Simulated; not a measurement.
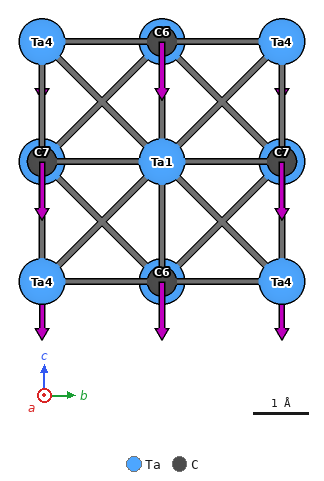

Energy scan for solid Ta$_{4}$C$_{3}$ (Pm-3m), in which the whole C sublattice is shifted rigidly, towards the nearest copy of atom 2 (Ta) at 2.201 Å, all else fixed. The picture shows the reference cell. The purple arrows give the direction of positive displacement. Style: ball-and-stick. Shown: the cell of the calculation, along the a axis.

Computed with an electronic-structure code, DFT PBEsol, scalar-relativistic, plane waves, PAW. Set-up: plane-wave cutoff 420 eV; k-point mesh 10 × 10 × 10; occupations gaussian; smearing width 0.15 eV; no spin polarisation. Energies (free energies at the smearing named) are counted from the relaxed crystal.

```
CELL_PARAMETERS angstrom
4.40260 0.00000 0.00000
0.00000 4.40260 0.00000
0.00000 0.00000 4.40260
ATOMIC_POSITIONS crystal
Ta 0.00000 0.50000 0.50000
Ta 0.50000 0.00000 0.50000
Ta 0.50000 0.50000 0.00000
Ta 0.00000 0.00000 0.00000
C 0.50000 0.00000 0.00000
C 0.00000 0.50000 0.00000
C 0.00000 0.00000 0.50000
```

> Give the energy at each point (the displacement: −0.3000, −0.2250, −0.1500, −0.0750, 0.0000, 0.0375, 0.0750, 0.1125, 0.1500, 0.1875, 0.2250, 0.2625, 0.3000 Å).

```
displacement (Å)  E − E(ref) (eV/cell)
         −0.3000                  2.03
         −0.2250                  1.09
         −0.1500                  0.48
         −0.0750                  0.12
          0.0000                  0.00
          0.0375                  0.03
          0.0750                  0.12
          0.1125                  0.26
          0.1500                  0.48
          0.1875                  0.75
          0.2250                  1.09
          0.2625                  1.52
          0.3000                  2.03
```

Points that are alike by symmetry were computed once.

The lowest computed point lies at the displacement 0.00 Å (0.00 eV/cell). At the ends of the scan the energy is 2.03 eV/cell (−0.30 Å) and 2.03 eV/cell (0.30 Å). A fit over the points gives a curvature at zero of about 42 eV/Å² per cell. The well is symmetric. At the highest point the shortest interatomic distance is 1.90 Å, against 2.20 Å in the reference. The distortion takes the space group from Pm-3m to P4mm.

The computed profile (hollow markers are points alike by symmetry):

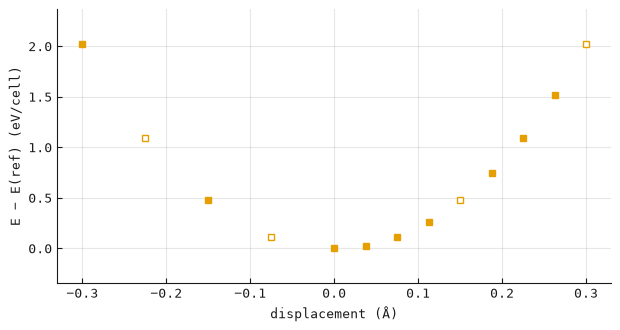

Cost: 9 of the runs behind this (PBEsol single point; inputs of 7 atoms) took 7 to 32 s of wall time each (median 22 s), on 2 threads of Intel Xeon Platinum 8259CL (Skylake/Cascade Lake). Launch command: `dft run input.yaml --threads 2 --pin off --max-ram 5120MiB --backend cpu --events-out ev --progress --plain --runs-dir out`. The hosts were shared, so the times are rough. The program was a development build.
